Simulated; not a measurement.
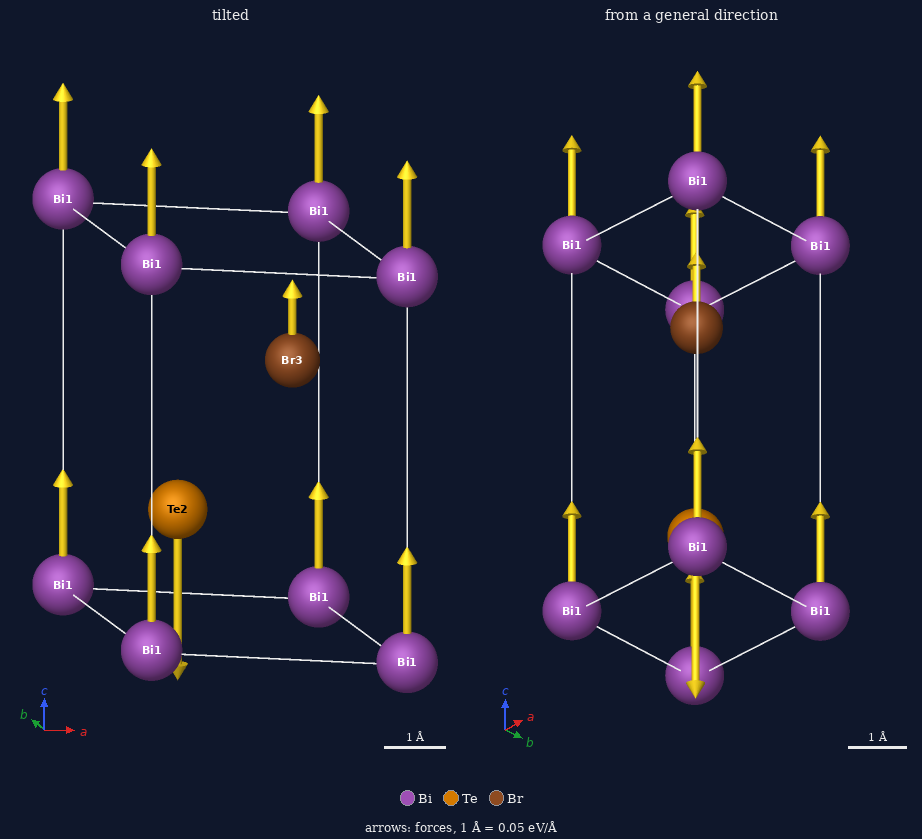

The crystal in a spheres-only representation, seen slightly off an axis and from a general direction. The frame is the simulation cell; atoms at its boundary are shown with their periodic copies. The arrows are the computed forces on the atoms.

System: BiTeBr. Run with DFT, r2SCANh, plane waves, PAW and these settings: plane waves up to 500 eV, the zone sampled with 6×6×4 points, no spin polarisation.

> Do the forces show a relaxed structure?

No. The atoms still feel forces of up to about 0.12 eV/Å, above a usual threshold of 0.01 to 0.03 eV/Å.

> Which atom is furthest from force balance?

Te2, about 0.12 eV/Å.

> Mean force by element?

Mean magnitudes: about Bi 0.076 eV/Å, Te 0.12 eV/Å, Br 0.048 eV/Å.

Its origin is a structure listed in the Materials Project. Earlier steps of the study may have refined or changed the cell and positions. It went into a calculation with the program.

The r2SCANh single point behind this (3 atoms in its input) took 63 s of wall time on one NVIDIA H100 GPU, with 2 threads of AMD EPYC 7R13 (Zen 3). The host was shared, so the time is rough. The program was a development build.
